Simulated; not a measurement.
**Run report: MoSe₂, geometry relaxation (part 1 of 3)**

MoSe₂ (P6₃/mmc, 6 atoms in the cell), computed with DFT PBE, spin-orbit coupling, plane waves, PAW.

The structure derives from an entry of the Crystallography Open Database. It belongs to a series of runs on one base structure; here: volume 25.460 Å³/atom.

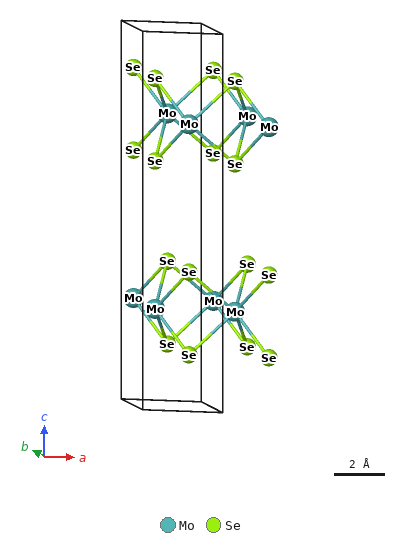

**Figure 1.** The input geometry (ball-and-stick view of the cell of the calculation, repeated 2 × 2 × 1, seen slightly off an axis). An atom can appear more than once, as a periodic image. Near neighbours in the periodic cell (some may lie outside the picture): Mo has 6 Se at 2.58 Å; Se has 3 Mo at 2.58 Å.

Key numbers

```csv
quantity,value
outcome,converged
space group (tolerance 0.01 Å),P6₃/mmc (194)
electrons treated,92
free energy,−31795.4590 eV
Fermi energy,9.226 eV
gap on the k-point mesh,1.58 eV
net moment of the cell,0.00 μB
integrated absolute moment,0.00 μB
pressure,0.19 GPa
final volume,152.76 Å³
largest force (length of the vector) at the end,0.015 eV/Å
final cell,"a = 3.316 Å, b = 3.316 Å, c = 16.042 Å, α = 90.00°, β = 90.00°, γ = 120.00°"
hardware,"4 threads of Arm Neoverse V1, 24 GiB of memory available, shared host"
wall time,3.4 min (CPU time 13 min)
peak memory,1.8 GiB
```

Notes

The program warns: some starting moments were not kept.

Input file
```yaml
crystal:
  lattice:
    - [3.3681866752, 0.0, 0.0]
    - [-1.6840933376, 2.9169352254, 0.0]
    - [0.0, 0.0, 15.5486521382]
  atoms:
    - { symbol: Mo, position: [0.3333333333, 0.6666666667, 0.25], spin: 0.05, spin_axis: [0.0, 0.0, 1.0] }
    - { symbol: Mo, position: [0.6666666667, 0.3333333333, 0.75], spin: 0.05, spin_axis: [0.0, 0.0, 1.0] }
    - { symbol: Se, position: [0.3333333333, 0.6666666667, 0.6407787687] }
    - { symbol: Se, position: [0.6666666667, 0.3333333333, 0.1407787687] }
    - { symbol: Se, position: [0.3333333333, 0.6666666667, 0.8592212313] }
    - { symbol: Se, position: [0.6666666667, 0.3333333333, 0.3592212313] }
basis:
  ecutwfc: 420
  ecutrho_ratio: 4
kpoints:
  mp_grid: { grid: [8, 8, 2] }
hamiltonian:
  xc: pbe
scf:
  occupations: { method: gaussian, width: 0.05 }
output:
  forces: true
  stress: true
  eigenvalues: true
  populations: true
magnetization:
  noncollinear: true
  spin_orbit: true
relax:
  f_tol: 0.04
  max_steps: 40
  cell: { stress_tol: 0.4, fix: [volume] }
```

Launch command:
```bash
dft run input.yaml --threads 4 --pin off --max-ram 7168MiB --backend cpu --events-out ev --progress --plain --runs-dir out
```

Log
```
Engine: dft, aarch64-unknown-linux-gnu
Pseudopotentials: kind: paw_fr
Pseudopotential: Mo, paw_fr, valence charge 14, recommended cutoff 420 eV (normal), Mo.paw#standard-fr
Pseudopotential: Se, paw_fr, valence charge 16, recommended cutoff 420 eV (normal), Se.paw#standard-fr
Functional definition: PBE
  parameter kappa = 0.804
  parameter beta = 0.06672455060314922
  exchange = pbe_x(kappa = kappa, mu = beta*pi^2/3)
  correlation = pbe_c(beta = beta)
Crystal: 6 atoms, lattice volume = 152.762 Å³
Basis set: ecut = 420 eV, 2991 PW (Γ), exchange–correlation on 48×48×216 points (8 copies of the dense FFT grid, shifted against one another)
Bands: 112, of which v1, the nominal top of the filled ones, is band 92 counted from 1 (91 counted from 0)
Symmetry: 12 space group operations + 12 with time reversal
Magnetic group: BNS 194.270 (UNI 1500), of the structure as read, at distance tolerance 5.3e-5 Å
k-points: 20 of 128 (time reversal used)
Projection manifold: j_resolved (fully-relativistic pseudo-atomic orbitals)
Non-local potential: Mo, projectors of the file, l = 0: 3, l = 1: 4, l = 2: 4, l = 3: 2
Non-local potential: Se, projectors of the file, l = 0: 2, l = 1: 4, l = 2: 6, l = 3: 2
PAW form: soft (Blöchl's): semilocal exchange-correlation on the pseudo side does not see the compensation charge
PAW one-centre angular grid: Mo, 590 points (default); XC on 64 Gauss nodes
PAW one-centre angular grid: Se, 590 points (default); XC on 96 Gauss nodes
Initial density: superposition of atomic densities (chi_scale 0.1, normalization cell)
Starting moments: Σ|m| = 0.1 μB on 2 of 6 sites
Initial wavefunctions: pseudopotential atomic-orbital guess
Functional: x = pbe(κ = 0.804, μ = 0.2195149727645171), c = pbe(β = 0.06672455060314922)
SCF iter   1: F=—  HF=-31797.597954 eV  |F-HF|=—  |Δ(HF+E_count)|=         —  Δρ=6.66e-2  dr2=1.10e1  dr2_m=1.78e-3  ethr=3.10e-3  |M|=1.58e-4 ∫|m|=2.75e-2 μB  |m|>n=0.0e0 m-floor=0.0e0 τ_xc=5.4e-17 mc-row=0.0e0  β_m=0.30  ⟨swp⟩=8.2  Hψ=10162  notcnv=0  defer=11
preconditioner: auto → Resta (q_TF=auto, 2.507 Å⁻¹)  ε∞=5.3  [insulator: Δε(μ)=1.412 eV  Ē_g=8.720 eV  σ=0.050 eV  W_gap=1.00  n_scr=54 (ndim 8)  ℏωp=18.0 eV  f_vac=0.199  D(μ)=0.00/eV (n_scr^D=0)  ε∞_Penn≈5.3]
spin=Noncollinear: Resta preconditioning applied to the charge; magnetization (m_x, m_y, m_z) channels mix plain (no charge-response kernel on spin).
SCF iter   2: F=—  HF=-31795.798530 eV  |F-HF|=—  |Δ(HF+E_count)|=    1.80e0  Δρ=2.78e-2  dr2=1.56e0  dr2_m=8.78e-4  ethr=3.10e-3  |M|=1.03e-4 ∫|m|=2.67e-2 μB  |m|>n=0.0e0 m-floor=0.0e0 τ_xc=2.2e-7 mc-row=0.0e0  β_m=0.30  ⟨swp⟩=2.2  Hψ=3455  notcnv=0  defer=242
SCF iter   3: F=—  HF=-31795.543968 eV  |F-HF|=—  |Δ(HF+E_count)|=   2.55e-1  Δρ=1.72e-2  dr2=7.80e-1  dr2_m=4.64e-4  ethr=1.69e-3  |M|=6.39e-5 ∫|m|=2.27e-2 μB  |m|>n=0.0e0 m-floor=0.0e0 τ_xc=1.7e-7 mc-row=0.0e0  β_m=0.30  ⟨swp⟩=2.0  Hψ=2478  notcnv=0  defer=242
SCF iter   4: F=—  HF=-31795.369632 eV  |F-HF|=—  |Δ(HF+E_count)|=   1.74e-1  Δρ=4.38e-3  dr2=4.73e-2  dr2_m=2.52e-4  ethr=8.48e-4  |M|=5.23e-5 ∫|m|=1.86e-2 μB  |m|>n=0.0e0 m-floor=0.0e0 τ_xc=1.4e-7 mc-row=0.0e0  β_m=0.30  ⟨swp⟩=2.0  Hψ=2778  notcnv=0  defer=242
SCF iter   5: F=—  HF=-31795.365120 eV  |F-HF|=—  |Δ(HF+E_count)|=   4.51e-3  Δρ=2.79e-3  dr2=1.89e-2  dr2_m=1.40e-4  ethr=5.14e-5  |M|=3.76e-5 ∫|m|=1.53e-2 μB  |m|>n=0.0e0 m-floor=0.0e0 τ_xc=1.1e-7 mc-row=0.0e0  β_m=0.30  ⟨swp⟩=2.0  Hψ=2810  notcnv=0  defer=242
SCF iter   6: F=—  HF=-31795.365670 eV  |F-HF|=—  |Δ(HF+E_count)|=   5.50e-4  Δρ=1.54e-3  dr2=5.63e-3  dr2_m=7.93e-5  ethr=2.05e-5  |M|=2.97e-5 ∫|m|=1.24e-2 μB  |m|>n=0.0e0 m-floor=0.0e0 τ_xc=8.7e-8 mc-row=0.0e0  β_m=0.30  ⟨swp⟩=2.0  Hψ=3116  notcnv=0  defer=242
SCF iter   7: F=—  HF=-31795.365998 eV  |F-HF|=—  |Δ(HF+E_count)|=   3.28e-4  Δρ=1.14e-3  dr2=4.07e-3  dr2_m=4.50e-5  ethr=6.12e-6  |M|=2.16e-5 ∫|m|=1.02e-2 μB  |m|>n=0.0e0 m-floor=0.0e0 τ_xc=6.6e-8 mc-row=0.0e0  β_m=0.30  ⟨swp⟩=2.0  Hψ=3052  notcnv=0  defer=242
Mixer restart at iter 7: flushing history
spin-set hold released at iteration 7 (site moments contracting): the magnetisation degrees of freedom join the quasi-Newton model from the next iteration; the mixer history was flushed
SCF iter   8: F=—  HF=-31795.365847 eV  |F-HF|=—  |Δ(HF+E_count)|=   1.51e-4  Δρ=5.91e-4  dr2=5.21e-4  dr2_m=2.61e-5  ethr=4.43e-6  |M|=1.71e-5 ∫|m|=8.32e-3 μB  |m|>n=0.0e0 m-floor=0.0e0 τ_xc=4.9e-8 mc-row=0.0e0  β_m=0.35  ⟨swp⟩=1.8  Hψ=2406  notcnv=0  defer=242
SCF iter   9: F=—  HF=-31795.366089 eV  |F-HF|=—  |Δ(HF+E_count)|=   2.42e-4  Δρ=4.20e-4  dr2=3.15e-4  dr2_m=1.25e-5  ethr=5.66e-7  |M|=1.18e-5 ∫|m|=6.36e-3 μB  |m|>n=0.0e0 m-floor=0.0e0 τ_xc=3.3e-8 mc-row=0.0e0  β_m=0.38  ⟨swp⟩=1.6  Hψ=2066  notcnv=0  defer=242
SCF iter  10: F=—  HF=-31795.366394 eV  |F-HF|=—  |Δ(HF+E_count)|=   3.05e-4  Δρ=1.89e-4  dr2=9.81e-5  dr2_m=2.24e-6  ethr=3.43e-7  |M|=5.10e-6 ∫|m|=3.14e-3 μB  |m|>n=0.0e0 m-floor=0.0e0 τ_xc=1.1e-8 mc-row=0.0e0  β_m=0.81  ⟨swp⟩=2.0  Hψ=2446  notcnv=0  defer=242
SCF iter  11: F=—  HF=-31795.366528 eV  |F-HF|=—  |Δ(HF+E_count)|=   1.34e-4  Δρ=1.79e-5  dr2=1.36e-6  dr2_m=1.63e-8  ethr=1.07e-7  |M|=4.07e-7 ∫|m|=3.97e-4 μB  |m|>n=0.0e0 m-floor=0.0e0 τ_xc=6.0e-10 mc-row=0.0e0  β_m=0.78  ⟨swp⟩=2.4  Hψ=2785  notcnv=0  defer=242
SCF iter  12: F=—  HF=-31795.366528 eV  |F-HF|=—  |Δ(HF+E_count)|=   4.14e-7  Δρ=6.65e-6  dr2=1.06e-7  dr2_m=7.90e-9  ethr=1.48e-9  |M|=2.56e-7 ∫|m|=2.56e-4 μB  |m|>n=0.0e0 m-floor=0.0e0 τ_xc=1.6e-10 mc-row=0.0e0  β_m=0.71  ⟨swp⟩=2.0  Hψ=3758  notcnv=0  defer=242
SCF iter  13: F=—  HF=-31795.366528 eV  |F-HF|=—  |Δ(HF+E_count)|=   3.33e-8  Δρ=3.12e-6  dr2=1.36e-8  dr2_m=3.40e-9  ethr=1.09e-10  |M|=1.79e-7 ∫|m|=1.78e-4 μB  |m|>n=0.0e0 m-floor=0.0e0 τ_xc=6.5e-11 mc-row=0.0e0  β_m=0.85  ⟨swp⟩=11.7  Hψ=10659  notcnv=0
SCF iter  14: F=—  HF=-31795.366529 eV  |F-HF|=—  |Δ(HF+E_count)|=   4.46e-8  Δρ=7.47e-7  dr2=9.65e-10  dr2_m=1.96e-10  ethr=1.48e-11  |M|=5.06e-8 ∫|m|=4.32e-5 μB  |m|>n=0.0e0 m-floor=0.0e0 τ_xc=3.5e-12 mc-row=0.0e0  β_m=0.93  ⟨swp⟩=4.5  Hψ=6521  notcnv=0
SCF iter  15: F=-31795.366529 eV  HF=-31795.366529 eV  |F-HF|=1.20e-10  |Δ(HF+E_count)|=   1.65e-9  Δρ=1.80e-7  dr2=7.28e-11  dr2_m=1.13e-11  ethr=1.05e-12  |M|=1.22e-8 ∫|m|=1.15e-5 μB  |m|>n=0.0e0 m-floor=0.0e0 τ_xc=5.0e-14 mc-row=0.0e0  ⟨swp⟩=3.0  Hψ=4509  notcnv=0
WARN: the starting moments were not kept: the SCF closed with an absolute magnetisation of 1.1e-5 μB, where they sum to 0.1 μB in size (2 sites). That is at most 0.1 of that sum. Measured as dr2_m measures the in/out step, that magnetisation stands 6.5e-12 eV from none, at or under the dr2_threshold of 1.0e-7 eV: it is no larger than a step whose dr2_m would equal this threshold. The system may hold no moment; this SCF shows only that its start led to no more than that. To try another start: raise the starting moments (crystal.atoms[].spin, magnetization.per_species, magnetization.initial_magnetization, or on a non-collinear deck that types none of these the spinor_matrix: blocks that start its atoms; where the total moment is fixed, keep their sum and leave initial_magnetization as it is; typed ones take the place of any that the run laid by itself, positive ones on a crystal's lanthanoids without a Hubbard term where scf.initial_density.shell_occupations: [] is typed) or, if the notice of its spin-set hold's release reads "site moments contracting" or "site moments show no strong build", lengthen the hold (scf.mixing.spin_hold: { on: { confirm: 4 } }). Each may lead to a state that holds a moment. A second SCF, from the converged charge density, with the starting moments and any scf.initial_density.shell_occupations laid on it anew, would have followed, and was not run: the deck does not ask for one (magnetization.retry_lost_moments is false, the default). To let it run, set magnetization.retry_lost_moments: true and run the deck again, where that key's refused combinations let it; where memory then withholds it, that run's warning says so.
SCF 1 converged in 15 iterations: F = -31795.366529 eV  dr2 = 7.28e-11
  greatest PAW one-centre occupation: 0.999 electrons in one spin orbital (limit 2), on the Se atom at site 3 (counted from 0), in its partial waves of l = 2
relax step   1: F+E_penalty+E_count = -31795.36652850 eV  Δ(F+E_penalty+E_count) = +0.000e0 eV  max|allowed force component| = 6.724e-1 eV/Å  Δτ_max = 0.0000 Å  P = -4.206 GPa  Ω = 152.762 Å³  fix = [volume]  reactions: volume -4.206 GPa  (15 SCF iters, dr2 threshold 1.00e-7 eV, accepted)
Basis set: ecut = 420 eV, 3041 PW (Γ), exchange–correlation on 48×48×216 points (8 copies of the dense FFT grid, shifted against one another)
Projection manifold: j_resolved (fully-relativistic pseudo-atomic orbitals)
Initial density: handed on by an earlier stage of this run
Starting moments: Σ|m| = 0.1 μB on 2 of 6 sites; this step starts from the density that it was given
Initial wavefunctions: those handed on with the density
iter 1 solved again at ethr=2.76e-4 eV; its pass at ethr=3.10e-3 eV (dr2=2.54e-1 eV) is discarded
SCF iter   1: F=—  HF=-31795.363277 eV  |F-HF|=—  |Δ(HF+E_count)|=         —  Δρ=9.78e-3  dr2=2.59e-1  dr2_m=6.13e-7  ethr=2.76e-4  |M|=7.28e-7 ∫|m|=7.13e-4 μB  |m|>n=0.0e0 m-floor=0.0e0 τ_xc=6.3e-11 mc-row=0.0e0  β_m=0.30  ⟨swp⟩=2.2  Hψ=10033  notcnv=0
preconditioner: auto → Resta (q_TF=auto, 2.507 Å⁻¹)  ε∞=5.5  [insulator: Δε(μ)=1.263 eV  Ē_g=8.497 eV  σ=0.050 eV  W_gap=1.00  n_scr=54 (ndim 8)  ℏωp=18.0 eV  f_vac=0.258  D(μ)=0.00/eV (n_scr^D=0)  ε∞_Penn≈5.5]
spin=Noncollinear: Resta preconditioning applied to the charge; magnetization (m_x, m_y, m_z) channels mix plain (no charge-response kernel on spin).
SCF iter   2: F=—  HF=-31795.331939 eV  |F-HF|=—  |Δ(HF+E_count)|=   3.13e-2  Δρ=5.10e-3  dr2=3.04e-2  dr2_m=3.62e-7  ethr=2.76e-4  |M|=3.00e-7 ∫|m|=5.04e-4 μB  |m|>n=0.0e0 m-floor=0.0e0 τ_xc=1.9e-9 mc-row=0.0e0  β_m=0.36  ⟨swp⟩=2.0  Hψ=2686  notcnv=0
SCF iter   3: F=—  HF=-31795.328300 eV  |F-HF|=—  |Δ(HF+E_count)|=   3.64e-3  Δρ=3.02e-3  dr2=1.03e-2  dr2_m=1.46e-7  ethr=3.30e-5  |M|=6.18e-8 ∫|m|=3.26e-4 μB  |m|>n=0.0e0 m-floor=0.0e0 τ_xc=1.2e-9 mc-row=0.0e0  β_m=0.59  ⟨swp⟩=1.9  Hψ=2522  notcnv=0
SCF iter   4: F=—  HF=-31795.327517 eV  |F-HF|=—  |Δ(HF+E_count)|=   7.84e-4  Δρ=5.14e-4  dr2=5.89e-4  dr2_m=3.28e-9  ethr=1.11e-5  |M|=5.67e-8 ∫|m|=7.54e-5 μB  |m|>n=0.0e0 m-floor=0.0e0 τ_xc=5.7e-10 mc-row=0.0e0  β_m=0.59  ⟨swp⟩=2.0  Hψ=3220  notcnv=0
SCF iter   5: F=—  HF=-31795.327509 eV  |F-HF|=—  |Δ(HF+E_count)|=   7.56e-6  Δρ=2.56e-4  dr2=1.54e-4  dr2_m=3.07e-10  ethr=6.41e-7  |M|=8.63e-8 ∫|m|=2.64e-5 μB  |m|>n=0.0e0 m-floor=0.0e0 τ_xc=1.5e-10 mc-row=0.0e0  β_m=0.80  ⟨swp⟩=2.0  Hψ=3860  notcnv=0
SCF iter   6: F=—  HF=-31795.327548 eV  |F-HF|=—  |Δ(HF+E_count)|=   3.83e-5  Δρ=5.96e-5  dr2=2.01e-5  dr2_m=1.87e-11  ethr=1.68e-7  |M|=3.42e-8 ∫|m|=4.59e-6 μB  |m|>n=0.0e0 m-floor=0.0e0 τ_xc=4.1e-11 mc-row=0.0e0  β_m=0.90  ⟨swp⟩=2.0  Hψ=2802  notcnv=0
SCF iter   7: F=—  HF=-31795.327558 eV  |F-HF|=—  |Δ(HF+E_count)|=   1.04e-5  Δρ=2.15e-5  dr2=1.48e-6  dr2_m=5.15e-12  ethr=2.19e-8  |M|=2.48e-8 ∫|m|=2.60e-6 μB  |m|>n=0.0e0 m-floor=0.0e0 τ_xc=6.8e-12 mc-row=0.0e0  β_m=0.95  ⟨swp⟩=2.1  Hψ=2904  notcnv=0
SCF iter   8: F=-31795.327559 eV  HF=-31795.327559 eV  |F-HF|=9.56e-8  |Δ(HF+E_count)|=   1.38e-6  Δρ=5.19e-6  dr2=4.03e-8  dr2_m=2.39e-13  ethr=6.52e-10  |M|=1.14e-9 ∫|m|=7.55e-7 μB  |m|>n=0.0e0 m-floor=0.0e0 τ_xc=8.7e-15 mc-row=0.0e0  ⟨swp⟩=6.8  Hψ=8116  notcnv=0
the starting moments were not kept: the SCF closed with an absolute magnetisation of 7.5e-7 μB, where they sum to 0.1 μB in size (2 sites). That is at most 0.1 of that sum. Measured as dr2_m measures the in/out step, that magnetisation stands 2.1e-14 eV from none, at or under the dr2_threshold of 6.0e-7 eV: it is no larger than a step whose dr2_m would equal this threshold.
SCF 2 converged in 8 iterations: F = -31795.327559 eV  dr2 = 4.03e-8
[... from here on the iterations of each SCF are left out, up to the last one ...]
relax step   2: F+E_penalty+E_count = -31795.32755949 eV  Δ(F+E_penalty+E_count) = +3.897e-2 eV  max|allowed force component| = 1.081e0 eV/Å  Δτ_max = 0.1312 Å  P = +3.868 GPa  Ω = 152.762 Å³  energy of the carried Pulay correction = -1.034e-17 eV  fix = [volume]  (8 SCF iters, dr2 threshold 6.00e-7 eV, rejected (line search))
Basis set: ecut = 420 eV, 3029 PW (Γ), exchange–correlation on 48×48×216 points (8 copies of the dense FFT grid, shifted against one another)
Projection manifold: j_resolved (fully-relativistic pseudo-atomic orbitals)
preconditioner: auto → Resta (q_TF=auto, 2.507 Å⁻¹)  ε∞=5.7  [insulator: Δε(μ)=1.558 eV  Ē_g=8.304 eV  σ=0.050 eV  W_gap=1.00  n_scr=54 (ndim 8)  ℏωp=18.0 eV  f_vac=0.235  D(μ)=0.00/eV (n_scr^D=0)  ε∞_Penn≈5.7]
spin=Noncollinear: Resta preconditioning applied to the charge; magnetization (m_x, m_y, m_z) channels mix plain (no charge-response kernel on spin).
the starting moments were not kept: the SCF closed with an absolute magnetisation of 8.4e-8 μB, where they sum to 0.1 μB in size (2 sites). That is at most 0.1 of that sum. Measured as dr2_m measures the in/out step, that magnetisation stands 2.4e-16 eV from none, at or under the dr2_threshold of 1.9e-8 eV: it is no larger than a step whose dr2_m would equal this threshold.
SCF 3 converged in 9 iterations: F = -31795.450555 eV  dr2 = 5.57e-10
relax step   3: F+E_penalty+E_count = -31795.45055452 eV  Δ(F+E_penalty+E_count) = -8.403e-2 eV  max|allowed force component| = 1.448e-1 eV/Å  Δτ_max = 0.0530 Å  P = -1.306 GPa  Ω = 152.762 Å³  energy of the carried Pulay correction = -7.753e-18 eV  fix = [volume]  reactions: volume -1.306 GPa  (9 SCF iters, accepted)
Basis set: ecut = 420 eV, 3017 PW (Γ), exchange–correlation on 48×48×216 points (8 copies of the dense FFT grid, shifted against one another)
Projection manifold: j_resolved (fully-relativistic pseudo-atomic orbitals)
eigensolver tolerance schedule calibrated: the retry pair's looser diagonalisation under-reported the residual by θ = 0.27 (0.12/decade); ethr = c·dr2/N_el runs at the constant in force after the calibration composes with the one it found (an armed cap, an earlier calibration), c = 7.0e-2
preconditioner: auto → Resta (q_TF=auto, 2.507 Å⁻¹)  ε∞=5.7  [insulator: Δε(μ)=1.596 eV  Ē_g=8.348 eV  σ=0.050 eV  W_gap=1.00  n_scr=54 (ndim 8)  ℏωp=18.0 eV  f_vac=0.246  D(μ)=0.00/eV (n_scr^D=0)  ε∞_Penn≈5.7]
spin=Noncollinear: Resta preconditioning applied to the charge; magnetization (m_x, m_y, m_z) channels mix plain (no charge-response kernel on spin).
the starting moments were not kept: the SCF closed with an absolute magnetisation of 1.6e-6 μB, where they sum to 0.1 μB in size (2 sites). That is at most 0.1 of that sum. Measured as dr2_m measures the in/out step, that magnetisation stands 2.5e-13 eV from none, at or under the dr2_threshold of 6.0e-7 eV: it is no larger than a step whose dr2_m would equal this threshold.
SCF 4 converged in 6 iterations: F = -31795.458964 eV  dr2 = 5.38e-7
relax step   4: F+E_penalty+E_count = -31795.45896450 eV  Δ(F+E_penalty+E_count) = -8.410e-3 eV  max|allowed force component| = 1.545e-2 eV/Å  Δτ_max = 0.0268 Å  P = +0.188 GPa  Ω = 152.762 Å³  energy of the carried Pulay correction = +1.551e-17 eV  fix = [volume]  reactions: volume +0.188 GPa  (6 SCF iters, dr2 threshold 6.00e-7 eV, accepted)
Projection manifold: j_resolved (fully-relativistic pseudo-atomic orbitals)
Initial wavefunctions: pseudopotential atomic-orbital guess (no wavefunctions were taken with the density)
iter 1 solved again at ethr=1.48e-7 eV; its pass at ethr=3.10e-3 eV (dr2=1.36e-4 eV) is discarded
```
